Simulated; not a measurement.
# FeSi32 (charge +1): nudged elastic band (part 2 of 4)

The same run, continued: FeSi32 (defect cell, 33 atoms in the cell, total charge +1); DFT PBEsol, scalar-relativistic, plane waves, PAW, spin-polarised; cutoff 420 eV, 2×2×2 k-mesh, Gaussian smearing of 0.02 eV, collinear spins. The structure derives from a Materials Project entry. It belongs to a series of runs on one base structure; here: climbing-image band for the jump of Fe by 2.32 A.

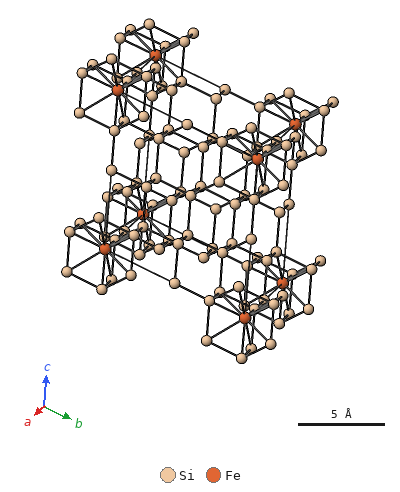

*The input geometry (ball-and-stick view of the cell of the calculation, seen slightly off an axis; bonded neighbours outside the cell are drawn too).*

What the program printed, continued
```
SCF iter   1: F=—  HF=-24351.580860 eV  |F-HF|=—  |Δ(HF+E_count)|=         —  Δρ=8.44e-2 (↑2.98e-2 ↓8.44e-2)  dr2=1.20e2  dr2_m=5.48e0  M=0.574 μB ∫|m|=0.718 μB  β_m=0.30  ethr=3.10e-3  ⟨swp⟩=6.4  Hψ=3789  notcnv=0  defer=125
spin=Collinear: Resta preconditioning applied to the charge; magnetization (m = ρ↑ − ρ↓) channel mixes plain (no charge-response kernel on spin).
SCF iter   2: F=—  HF=-24363.303571 eV  |F-HF|=—  |Δ(HF+E_count)|=    1.17e1  Δρ=1.20e-1 (↑1.20e-1 ↓7.55e-2)  dr2=3.20e2  dr2_m=3.01e0  M=1.412 μB ∫|m|=1.417 μB  β_m=0.30  ethr=3.10e-3  ⟨swp⟩=4.8  Hψ=1758  notcnv=0  defer=209
preconditioner: auto → Kerker (q_TF=auto, 2.124 Å⁻¹)  [metal: Δε(μ)=0.011 eV  Ē_g=7.965 eV  σ=0.020 eV  W_gap=0.29  n_scr=86 (ndim 8)  ℏωp=17.0 eV  f_vac=0.000  D(μ)=50.86/eV (n_scr^D=602)]
spin=Collinear: Kerker preconditioning applied to the charge; magnetization (m = ρ↑ − ρ↓) channel mixes plain (no charge-response kernel on spin).
SCF iter   3: F=—  HF=-24343.873204 eV  |F-HF|=—  |Δ(HF+E_count)|=    1.94e1  Δρ=1.85e-2 (↑1.85e-2 ↓1.80e-2)  dr2=1.25e1  dr2_m=9.64e-2  M=2.167 μB ∫|m|=2.225 μB  β_m=1.00  ethr=3.10e-3  ⟨swp⟩=3.2  Hψ=1652  notcnv=0  defer=218
SCF iter   4: F=—  HF=-24341.930865 eV  |F-HF|=—  |Δ(HF+E_count)|=    1.94e0  Δρ=1.81e-2 (↑1.08e-2 ↓1.81e-2)  dr2=2.39e0  dr2_m=9.84e-1  M=3.000 μB ∫|m|=3.167 μB  β_m=1.00  ethr=3.10e-3  ⟨swp⟩=3.4  Hψ=1626  notcnv=0  defer=229
SCF iter   5: F=—  HF=-24341.651976 eV  |F-HF|=—  |Δ(HF+E_count)|=   2.79e-1  Δρ=6.31e-3 (↑3.73e-3 ↓6.31e-3)  dr2=1.10e0  dr2_m=1.60e-2  M=3.000 μB ∫|m|=3.274 μB  β_m=1.00  ethr=1.67e-3  ⟨swp⟩=2.0  Hψ=1222  notcnv=0  defer=229
SCF iter   6: F=—  HF=-24341.994506 eV  |F-HF|=—  |Δ(HF+E_count)|=   3.43e-1  Δρ=1.84e-2 (↑5.88e-3 ↓1.84e-2)  dr2=4.80e0  dr2_m=2.41e-1  M=3.000 μB ∫|m|=3.197 μB  β_m=0.30  ethr=7.68e-4  ⟨swp⟩=3.5  Hψ=1100  notcnv=0  defer=229
Mixer restart at iter 6: flushing history
spin-set hold released at iteration 6 (site moments contracting): the magnetisation degrees of freedom join the quasi-Newton model from the next iteration; the mixer history was flushed
SCF iter   7: F=—  HF=-24342.252585 eV  |F-HF|=—  |Δ(HF+E_count)|=   2.58e-1  Δρ=1.88e-2 (↑1.28e-2 ↓1.88e-2)  dr2=6.84e0  dr2_m=6.16e-2  M=3.000 μB ∫|m|=3.350 μB  β_m=0.19  ethr=7.68e-4  ⟨swp⟩=3.0  Hψ=1590  notcnv=0  defer=229
SCF iter   8: F=—  HF=-24341.822945 eV  |F-HF|=—  |Δ(HF+E_count)|=   4.30e-1  Δρ=2.60e-3 (↑1.72e-3 ↓2.60e-3)  dr2=5.54e-2  dr2_m=2.09e-3  M=3.000 μB ∫|m|=3.287 μB  β_m=0.34  ethr=7.68e-4  ⟨swp⟩=2.9  Hψ=1437  notcnv=0  defer=229
preconditioner: auto → Resta (q_TF=auto, 2.124 Å⁻¹)  ε∞=5.9  [insulator: Δε(μ)=0.028 eV  Ē_g=7.700 eV  σ=0.020 eV  W_gap=0.68  n_scr=86 (ndim 8)  ℏωp=17.0 eV  f_vac=0.000  D(μ)=24.58/eV (n_scr^D=200)  ε∞_Penn≈5.9]
spin=Collinear: Resta preconditioning applied to the charge; magnetization (m = ρ↑ − ρ↓) channel mixes plain (no charge-response kernel on spin).
SCF iter   9: F=—  HF=-24341.865338 eV  |F-HF|=—  |Δ(HF+E_count)|=   4.24e-2  Δρ=1.16e-3 (↑1.16e-3 ↓9.29e-4)  dr2=6.67e-3  dr2_m=5.23e-3  M=3.000 μB ∫|m|=3.312 μB  β_m=0.58  ethr=3.87e-5  ⟨swp⟩=2.0  Hψ=1402  notcnv=0  defer=229
SCF iter  10: F=—  HF=-24341.900270 eV  |F-HF|=—  |Δ(HF+E_count)|=   3.49e-2  Δρ=2.32e-3 (↑5.34e-4 ↓2.32e-3)  dr2=2.04e-2  dr2_m=1.17e-2  M=3.000 μB ∫|m|=3.351 μB  β_m=0.66  ethr=4.66e-6  ⟨swp⟩=2.5  Hψ=1242  notcnv=0  defer=229
SCF iter  11: F=—  HF=-24341.903544 eV  |F-HF|=—  |Δ(HF+E_count)|=   3.27e-3  Δρ=1.06e-3 (↑4.07e-4 ↓1.06e-3)  dr2=2.38e-3  dr2_m=2.84e-3  M=3.000 μB ∫|m|=3.368 μB  β_m=0.81  ethr=4.66e-6  ⟨swp⟩=2.0  Hψ=1224  notcnv=0  defer=229
SCF iter  12: F=—  HF=-24341.903804 eV  |F-HF|=—  |Δ(HF+E_count)|=   2.60e-4  Δρ=3.36e-4 (↑2.82e-4 ↓3.36e-4)  dr2=5.66e-4  dr2_m=3.67e-4  M=3.000 μB ∫|m|=3.372 μB  β_m=0.90  ethr=1.67e-6  ⟨swp⟩=2.0  Hψ=972  notcnv=0  defer=229
SCF iter  13: F=—  HF=-24341.903944 eV  |F-HF|=—  |Δ(HF+E_count)|=   1.40e-4  Δρ=1.67e-4 (↑1.02e-4 ↓1.67e-4)  dr2=5.32e-5  dr2_m=8.34e-5  M=3.000 μB ∫|m|=3.375 μB  β_m=0.95  ethr=3.96e-7  ⟨swp⟩=2.0  Hψ=999  notcnv=0  defer=229
SCF iter  14: F=—  HF=-24341.904170 eV  |F-HF|=—  |Δ(HF+E_count)|=   2.26e-4  Δρ=6.27e-5 (↑1.07e-5 ↓6.27e-5)  dr2=3.09e-5  dr2_m=4.50e-6  M=3.000 μB ∫|m|=3.377 μB  β_m=0.98  ethr=3.72e-8  ⟨swp⟩=2.0  Hψ=1341  notcnv=0  defer=229
SCF iter  15: F=—  HF=-24341.904170 eV  |F-HF|=—  |Δ(HF+E_count)|=   1.54e-7  Δρ=1.12e-5 (↑1.12e-5 ↓5.76e-6)  dr2=2.49e-6  dr2_m=7.28e-8  M=3.000 μB ∫|m|=3.378 μB  β_m=0.91  ethr=2.16e-8  ⟨swp⟩=2.0  Hψ=923  notcnv=0  defer=229
SCF iter  16: F=—  HF=-24341.904170 eV  |F-HF|=—  |Δ(HF+E_count)|=   2.79e-8  Δρ=8.86e-6 (↑3.53e-6 ↓8.86e-6)  dr2=1.20e-6  dr2_m=4.52e-8  M=3.000 μB ∫|m|=3.377 μB  β_m=0.89  ethr=1.74e-9  ⟨swp⟩=2.0  Hψ=843  notcnv=0  defer=229
SCF iter  17: F=—  HF=-24341.904170 eV  |F-HF|=—  |Δ(HF+E_count)|=   5.83e-8  Δρ=3.45e-6 (↑1.17e-6 ↓3.45e-6)  dr2=1.81e-7  dr2_m=8.02e-9  M=3.000 μB ∫|m|=3.377 μB  β_m=0.95  ethr=8.42e-10  ⟨swp⟩=1.8  Hψ=637  notcnv=0  defer=229
SCF iter  18: F=-24341.904170 eV  HF=-24341.904170 eV  |F-HF|=1.02e-8  |Δ(HF+E_count)|=   1.22e-8  Δρ=8.17e-7 (↑4.03e-7 ↓8.17e-7)  dr2=1.05e-8  dr2_m=3.26e-10  M=3.000 μB ∫|m|=3.377 μB  ethr=6.99e-11  ⟨swp⟩=3.0  Hψ=1845  notcnv=0
SCF 2 converged in 18 iterations: F = -24341.904170 eV  dr2 = 1.05e-8
[... from here on the iterations of each SCF are left out, up to the last one ...]
NSCF: frozen V_eff on 4 k-points
NEB end point (image 0): max|allowed force component| = 7.254e-3 eV/Å (the criterion of neb.relax_end_points is 1.000e-2)
NEB end point (image 6): max|allowed force component| = 7.255e-3 eV/Å (the criterion of neb.relax_end_points is 1.000e-2)
NEB image 1
preconditioner: auto → Kerker (q_TF=auto, 2.124 Å⁻¹)  [metal: Δε(μ)=0.007 eV  Ē_g=7.981 eV  σ=0.020 eV  W_gap=0.20  n_scr=86 (ndim 8)  ℏωp=17.0 eV  f_vac=0.000  D(μ)=48.90/eV (n_scr^D=554)]
spin=Collinear: Kerker preconditioning applied to the charge; magnetization (m = ρ↑ − ρ↓) channel mixes plain (no charge-response kernel on spin).
preconditioner: auto → Resta (q_TF=auto, 2.124 Å⁻¹)  ε∞=5.6  [insulator: Δε(μ)=0.042 eV  Ē_g=7.903 eV  σ=0.020 eV  W_gap=0.86  n_scr=86 (ndim 8)  ℏωp=17.0 eV  f_vac=0.000  D(μ)=5.95/eV (n_scr^D=18)  ε∞_Penn≈5.6]
spin=Collinear: Resta preconditioning applied to the charge; magnetization (m = ρ↑ − ρ↓) channel mixes plain (no charge-response kernel on spin).
spin-set hold released at iteration 6 (site moments contracting): the magnetisation degrees of freedom join the quasi-Newton model from the next iteration; the mixer history was flushed
SCF 3 converged in 14 iterations: F = -24341.616533 eV  dr2 = 1.89e-8
NEB image 2
preconditioner: auto → Kerker (q_TF=auto, 2.124 Å⁻¹)  [metal: Δε(μ)=0.003 eV  Ē_g=8.018 eV  σ=0.020 eV  W_gap=0.08  n_scr=86 (ndim 8)  ℏωp=17.0 eV  f_vac=0.000  D(μ)=45.12/eV (n_scr^D=530)]
spin=Collinear: Kerker preconditioning applied to the charge; magnetization (m = ρ↑ − ρ↓) channel mixes plain (no charge-response kernel on spin).
spin-set hold released at iteration 15 (site moments' squared step at or under half its running peak, from the soft ceiling on): the magnetisation degrees of freedom join the quasi-Newton model from the next iteration; the mixer history was flushed
preconditioner: auto → Resta (q_TF=auto, 2.124 Å⁻¹)  ε∞=5.8  [insulator: Δε(μ)=0.087 eV  Ē_g=7.735 eV  σ=0.020 eV  W_gap=1.00  n_scr=86 (ndim 8)  ℏωp=17.0 eV  f_vac=0.000  D(μ)=0.13/eV (n_scr^D=0)  ε∞_Penn≈5.8]
spin=Collinear: Resta preconditioning applied to the charge; magnetization (m = ρ↑ − ρ↓) channel mixes plain (no charge-response kernel on spin).
SCF 4 converged in 29 iterations: F = -24341.015072 eV  dr2 = 5.74e-8
NEB image 3
preconditioner: auto → Kerker (q_TF=auto, 2.124 Å⁻¹)  [metal: Δε(μ)=0.014 eV  Ē_g=8.038 eV  σ=0.020 eV  W_gap=0.37  n_scr=86 (ndim 8)  ℏωp=17.0 eV  f_vac=0.000  D(μ)=43.61/eV (n_scr^D=458)]
spin=Collinear: Kerker preconditioning applied to the charge; magnetization (m = ρ↑ − ρ↓) channel mixes plain (no charge-response kernel on spin).
preconditioner: auto → Resta (q_TF=auto, 2.124 Å⁻¹)  ε∞=5.7  [insulator: Δε(μ)=0.113 eV  Ē_g=7.894 eV  σ=0.020 eV  W_gap=1.00  n_scr=86 (ndim 8)  ℏωp=17.0 eV  f_vac=0.000  D(μ)=0.00/eV (n_scr^D=0)  ε∞_Penn≈5.7]
spin=Collinear: Resta preconditioning applied to the charge; magnetization (m = ρ↑ − ρ↓) channel mixes plain (no charge-response kernel on spin).
spin-set hold released at iteration 12 (site moments contracting): the magnetisation degrees of freedom join the quasi-Newton model from the next iteration; the mixer history was flushed
SCF 5 converged in 18 iterations: F = -24341.150513 eV  dr2 = 3.61e-8
NEB image 4
spin=Collinear: Kerker preconditioning applied to the charge; magnetization (m = ρ↑ − ρ↓) channel mixes plain (no charge-response kernel on spin).
spin-set hold released at iteration 15 (site moments' squared step at or under half its running peak, from the soft ceiling on): the magnetisation degrees of freedom join the quasi-Newton model from the next iteration; the mixer history was flushed
spin=Collinear: Resta preconditioning applied to the charge; magnetization (m = ρ↑ − ρ↓) channel mixes plain (no charge-response kernel on spin).
SCF 6 converged in 29 iterations: F = -24341.015072 eV  dr2 = 6.07e-8
NEB image 5
preconditioner: auto → Kerker (q_TF=auto, 2.124 Å⁻¹)  [metal: Δε(μ)=0.007 eV  Ē_g=7.982 eV  σ=0.020 eV  W_gap=0.20  n_scr=86 (ndim 8)  ℏωp=17.0 eV  f_vac=0.000  D(μ)=48.89/eV (n_scr^D=554)]
spin=Collinear: Kerker preconditioning applied to the charge; magnetization (m = ρ↑ − ρ↓) channel mixes plain (no charge-response kernel on spin).
preconditioner: auto → Resta (q_TF=auto, 2.124 Å⁻¹)  ε∞=5.6  [insulator: Δε(μ)=0.042 eV  Ē_g=7.904 eV  σ=0.020 eV  W_gap=0.86  n_scr=86 (ndim 8)  ℏωp=17.0 eV  f_vac=0.000  D(μ)=5.95/eV (n_scr^D=18)  ε∞_Penn≈5.6]
spin=Collinear: Resta preconditioning applied to the charge; magnetization (m = ρ↑ − ρ↓) channel mixes plain (no charge-response kernel on spin).
spin-set hold released at iteration 6 (site moments contracting): the magnetisation degrees of freedom join the quasi-Newton model from the next iteration; the mixer history was flushed
SCF 7 converged in 14 iterations: F = -24341.616533 eV  dr2 = 1.89e-8
NEB iter   1: max|band force component| = 1.321e0 eV/Å  barrier→ = 0.8891 eV  barrier← = 0.8891 eV  Δτ_max = 0.0581 Å  (140 SCF iters)
  M     (μB):  +3.0000  +3.0000  +3.0000  +3.0000  +3.0000  +3.0000  +3.0000
  M_abs (μB):   3.3804   3.3265   3.2272   3.1980   3.2272   3.3265   3.3804
NEB image 1
Initial density: handed on by an earlier stage of this run
Starting moments: Σ|m| = 2.43 μB on 1 of 33 sites; this step starts from the density that it was given
Initial wavefunctions: those handed on with the density
preconditioner: auto → Kerker (q_TF=auto, 2.124 Å⁻¹)  [metal: Δε(μ)=0.015 eV  Ē_g=7.698 eV  σ=0.020 eV  W_gap=0.41  n_scr=86 (ndim 8)  ℏωp=17.0 eV  f_vac=0.000  D(μ)=12.18/eV (n_scr^D=78)]
spin=Collinear: Kerker preconditioning applied to the charge; magnetization (m = ρ↑ − ρ↓) channel mixes plain (no charge-response kernel on spin).
preconditioner: auto → Resta (q_TF=auto, 2.124 Å⁻¹)  ε∞=5.9  [insulator: Δε(μ)=0.023 eV  Ē_g=7.699 eV  σ=0.020 eV  W_gap=0.58  n_scr=86 (ndim 8)  ℏωp=17.0 eV  f_vac=0.000  D(μ)=10.16/eV (n_scr^D=54)  ε∞_Penn≈5.9]
spin=Collinear: Resta preconditioning applied to the charge; magnetization (m = ρ↑ − ρ↓) channel mixes plain (no charge-response kernel on spin).
SCF 8 converged in 9 iterations: F = -24341.662404 eV  dr2 = 4.48e-8
NEB image 2
preconditioner: auto → Resta (q_TF=auto, 2.124 Å⁻¹)  ε∞=5.9  [insulator: Δε(μ)=0.167 eV  Ē_g=7.694 eV  σ=0.020 eV  W_gap=1.00  n_scr=86 (ndim 8)  ℏωp=17.0 eV  f_vac=0.000  D(μ)=0.00/eV (n_scr^D=0)  ε∞_Penn≈5.9]
spin=Collinear: Resta preconditioning applied to the charge; magnetization (m = ρ↑ − ρ↓) channel mixes plain (no charge-response kernel on spin).
SCF 9 converged in 11 iterations: F = -24341.213446 eV  dr2 = 2.92e-8
NEB image 3
preconditioner: auto → Resta (q_TF=auto, 2.124 Å⁻¹)  ε∞=5.9  [insulator: Δε(μ)=0.434 eV  Ē_g=7.701 eV  σ=0.020 eV  W_gap=1.00  n_scr=86 (ndim 8)  ℏωp=17.0 eV  f_vac=0.000  D(μ)=0.00/eV (n_scr^D=0)  ε∞_Penn≈5.9]
spin=Collinear: Resta preconditioning applied to the charge; magnetization (m = ρ↑ − ρ↓) channel mixes plain (no charge-response kernel on spin).
SCF 10 converged in 9 iterations: F = -24341.368109 eV  dr2 = 9.53e-9
NEB image 4
spin=Collinear: Resta preconditioning applied to the charge; magnetization (m = ρ↑ − ρ↓) channel mixes plain (no charge-response kernel on spin).
SCF 11 converged in 11 iterations: F = -24341.213448 eV  dr2 = 5.98e-8
NEB image 5
spin=Collinear: Kerker preconditioning applied to the charge; magnetization (m = ρ↑ − ρ↓) channel mixes plain (no charge-response kernel on spin).
spin=Collinear: Resta preconditioning applied to the charge; magnetization (m = ρ↑ − ρ↓) channel mixes plain (no charge-response kernel on spin).
SCF 12 converged in 9 iterations: F = -24341.662404 eV  dr2 = 3.96e-8
NEB iter   2: max|band force component| = 6.269e-1 eV/Å  barrier→ = 0.6907 eV  barrier← = 0.6907 eV  Δτ_max = 0.0750 Å  (49 SCF iters)
[... from here on the SCF iterations and repeated set-up lines of each step are left out, up to the last step ...]
NEB image 1
SCF 13 converged in 9 iterations: F = -24341.651812 eV  dr2 = 9.30e-10
NEB image 2
SCF 14 converged in 10 iterations: F = -24341.273540 eV  dr2 = 2.74e-8
NEB image 3
SCF 15 converged in 8 iterations: F = -24341.407651 eV  dr2 = 1.44e-8
NEB image 4
SCF 16 converged in 10 iterations: F = -24341.273547 eV  dr2 = 2.78e-8
NEB image 5
SCF 17 converged in 9 iterations: F = -24341.651808 eV  dr2 = 9.21e-10
NEB iter   3: max|band force component| = 3.366e-1 eV/Å  barrier→ = 0.6306 eV  barrier← = 0.6306 eV  CI = image 2  Δτ_max = 0.1605 Å  (46 SCF iters)
NEB image 1
SCF 18 converged in 9 iterations: F = -24341.740654 eV  dr2 = 6.04e-9
NEB image 2
SCF 19 converged in 44 iterations: F = -24341.249448 eV  dr2 = 3.92e-8
NEB image 3
SCF 20 converged in 8 iterations: F = -24341.398126 eV  dr2 = 1.34e-8
NEB image 4
SCF 21 converged in 8 iterations: F = -24341.321524 eV  dr2 = 4.97e-8
NEB image 5
SCF 22 converged in 9 iterations: F = -24341.604307 eV  dr2 = 3.34e-9
NEB iter   4: max|band force component| = 5.013e-1 eV/Å  barrier→ = 0.6547 eV  barrier← = 0.6547 eV  CI = image 2  Δτ_max = 0.0851 Å  (78 SCF iters)
NEB image 1
SCF 23 converged in 9 iterations: F = -24341.697930 eV  dr2 = 3.02e-8
NEB image 2
SCF 24 converged in 38 iterations: F = -24341.180955 eV  dr2 = 9.00e-11
NEB image 3
SCF 25 converged in 8 iterations: F = -24341.408439 eV  dr2 = 4.40e-9
NEB image 4
SCF 26 converged in 9 iterations: F = -24341.283381 eV  dr2 = 3.40e-9
NEB image 5
SCF 27 converged in 9 iterations: F = -24341.639708 eV  dr2 = 2.54e-9
NEB iter   5: max|band force component| = 5.058e-1 eV/Å  barrier→ = 0.7232 eV  barrier← = 0.7232 eV  CI = image 2  Δτ_max = 0.0852 Å  (73 SCF iters)
NEB image 1
SCF 28 converged in 9 iterations: F = -24341.646348 eV  dr2 = 1.19e-8
NEB image 2
SCF 29 converged in 30 iterations: F = -24341.282488 eV  dr2 = 2.97e-8
NEB image 3
SCF 30 converged in 8 iterations: F = -24341.408112 eV  dr2 = 2.13e-8
NEB image 4
SCF 31 converged in 9 iterations: F = -24341.264809 eV  dr2 = 2.95e-8
NEB image 5
SCF 32 converged in 8 iterations: F = -24341.655281 eV  dr2 = 2.31e-8
NEB iter   6: max|band force component| = 3.085e-1 eV/Å  barrier→ = 0.6394 eV  barrier← = 0.6394 eV  CI = image 4  Δτ_max = 0.0823 Å  (64 SCF iters)
NEB image 1
SCF 33 converged in 10 iterations: F = -24341.571559 eV  dr2 = 8.74e-9
NEB image 2
SCF 34 converged in 10 iterations: F = -24341.135450 eV  dr2 = 1.33e-8
NEB image 3
SCF 35 converged in 8 iterations: F = -24341.407403 eV  dr2 = 1.95e-9
NEB image 4
SCF 36 converged in 8 iterations: F = -24341.238220 eV  dr2 = 3.69e-8
NEB image 5
SCF 37 converged in 8 iterations: F = -24341.670588 eV  dr2 = 2.85e-8
NEB iter   7: max|band force component| = 6.198e-1 eV/Å  barrier→ = 0.7687 eV  barrier← = 0.7687 eV  CI = image 2  Δτ_max = 0.0421 Å  (44 SCF iters)
NEB image 1
SCF 38 converged in 8 iterations: F = -24341.616101 eV  dr2 = 2.35e-8
NEB image 2
SCF 39 converged in 9 iterations: F = -24341.206664 eV  dr2 = 4.01e-8
NEB image 3
SCF 40 converged in 6 iterations: F = -24341.406933 eV  dr2 = 8.89e-8
NEB image 4
SCF 41 converged in 8 iterations: F = -24341.282141 eV  dr2 = 5.80e-8
NEB image 5
SCF 42 converged in 9 iterations: F = -24341.641382 eV  dr2 = 4.08e-8
NEB iter   8: max|band force component| = 4.808e-1 eV/Å  barrier→ = 0.6975 eV  barrier← = 0.6975 eV  CI = image 2  Δτ_max = 0.0821 Å  (40 SCF iters)
NEB image 1
SCF 43 converged in 8 iterations: F = -24341.676888 eV  dr2 = 4.20e-8
NEB image 2
SCF 44 converged in 10 iterations: F = -24341.214252 eV  dr2 = 6.63e-8
NEB image 3
SCF 45 converged in 6 iterations: F = -24341.406018 eV  dr2 = 9.79e-9
NEB image 4
SCF 46 converged in 8 iterations: F = -24341.302239 eV  dr2 = 2.06e-8
NEB image 5
SCF 47 converged in 8 iterations: F = -24341.615343 eV  dr2 = 5.07e-8
NEB iter   9: max|band force component| = 4.044e-1 eV/Å  barrier→ = 0.6899 eV  barrier← = 0.6899 eV  CI = image 2  Δτ_max = 0.0480 Å  (40 SCF iters)
NEB image 1
SCF 48 converged in 8 iterations: F = -24341.696819 eV  dr2 = 7.05e-8
NEB image 2
SCF 49 converged in 14 iterations: F = -24341.149241 eV  dr2 = 4.37e-8
NEB image 3
SCF 50 converged in 8 iterations: F = -24341.396798 eV  dr2 = 4.09e-8
NEB image 4
SCF 51 converged in 8 iterations: F = -24341.327475 eV  dr2 = 3.93e-8
NEB image 5
SCF 52 converged in 9 iterations: F = -24341.584751 eV  dr2 = 7.66e-9
NEB iter  10: max|band force component| = 4.859e-1 eV/Å  barrier→ = 0.7549 eV  barrier← = 0.7549 eV  CI = image 2  Δτ_max = 0.0241 Å  (47 SCF iters)
NEB image 1
SCF 53 converged in 8 iterations: F = -24341.711850 eV  dr2 = 1.21e-8
NEB image 2
SCF 54 converged in 15 iterations: F = -24341.140208 eV  dr2 = 1.20e-8
NEB image 3
SCF 55 converged in 7 iterations: F = -24341.393981 eV  dr2 = 4.96e-8
NEB image 4
SCF 56 converged in 8 iterations: F = -24341.332880 eV  dr2 = 2.88e-8
NEB image 5
SCF 57 converged in 6 iterations: F = -24341.579342 eV  dr2 = 7.97e-8
NEB iter  11: max|band force component| = 5.451e-1 eV/Å  barrier→ = 0.7640 eV  barrier← = 0.7640 eV  CI = image 2  Δτ_max = 0.0400 Å  (44 SCF iters)
NEB image 1
SCF 58 converged in 8 iterations: F = -24341.729000 eV  dr2 = 2.26e-8
NEB image 2
SCF 59 converged in 17 iterations: F = -24341.215753 eV  dr2 = 1.46e-8
NEB image 3
SCF 60 converged in 8 iterations: F = -24341.401520 eV  dr2 = 5.03e-9
NEB image 4
SCF 61 converged in 8 iterations: F = -24341.317589 eV  dr2 = 4.01e-8
NEB image 5
SCF 62 converged in 8 iterations: F = -24341.599457 eV  dr2 = 3.02e-8
```

The PBEsol path search behind this (33 atoms in its input) took 16 min of wall time on 8 threads of Intel Xeon Platinum 8259CL (Skylake/Cascade Lake), with a peak memory of 4.2 GiB. Command: `dft run input.yaml --threads 8 --pin off --max-ram 20480MiB --backend cpu --events-out ev --progress --plain --runs-dir out`. The host was shared with other jobs. The program was a development build.
